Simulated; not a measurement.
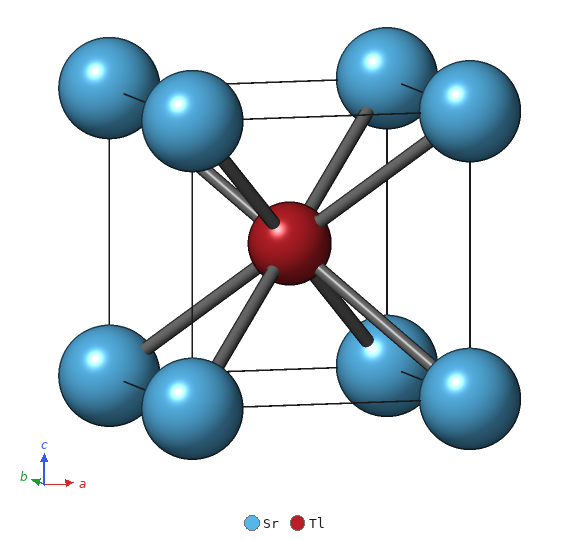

View slightly off an axis, drawn as a ball-and-stick model. One simulation cell is framed, with atoms on its boundary repeated.

```yaml
crystal:
  lattice:
    - [4.11189, 0.00000, 0.00000]
    - [0.00000, 4.11189, 0.00000]
    - [0.00000, 0.00000, 4.11189]
  atoms:
    - { symbol: Sr, position: [0.00000, 0.00000, 0.00000] }
    - { symbol: Tl, position: [0.50000, 0.50000, 0.50000] }
```

The numbers come from DFT r2SCAN, scalar-relativistic, plane waves, PAW, using a 500 eV plane-wave basis, 10×10×10 k-mesh, Gaussian smearing of 0.1 eV, no spin polarisation.

**Predict the Bader charges.**

Sr +1.30 e; Tl -1.30 e.

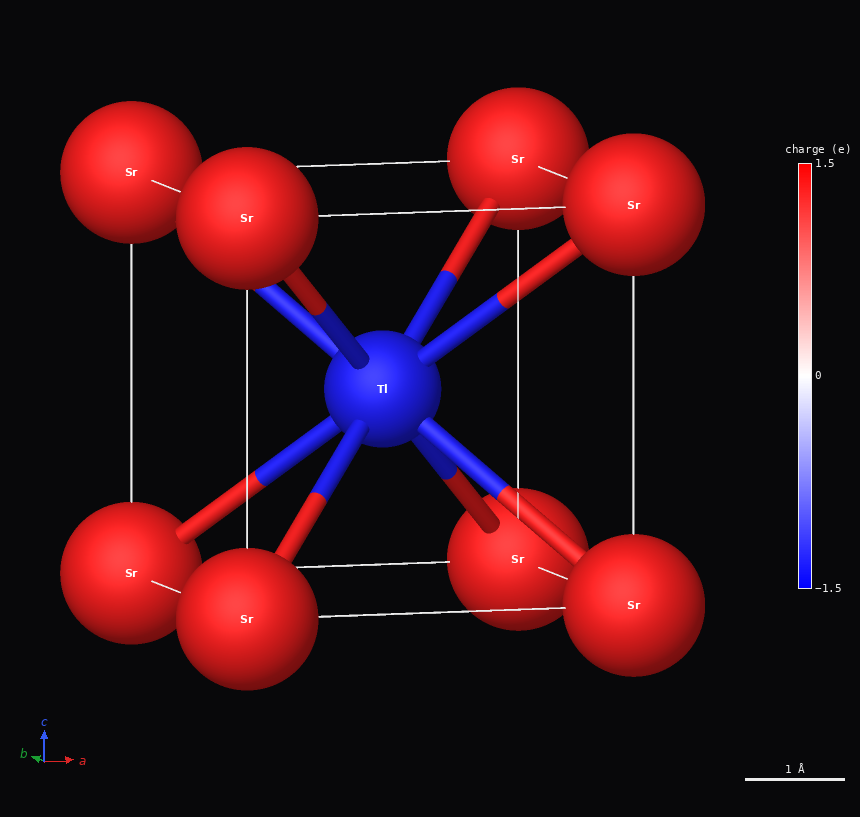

The atoms coloured by those charges.

Origin of the cell: a structure as deposited in the Crystallography Open Database. Earlier steps of the study may have refined or changed the cell and positions. An electronic-structure calculation with the program was run on it.

Cost: the r2SCAN single point behind this (2 atoms in its input) took 66 s (wall time) on one thread of Intel Xeon at 2.5 GHz (Skylake/Cascade Lake), with a peak memory of 0.5 GiB. The host was shared with other jobs. The program was a development build.
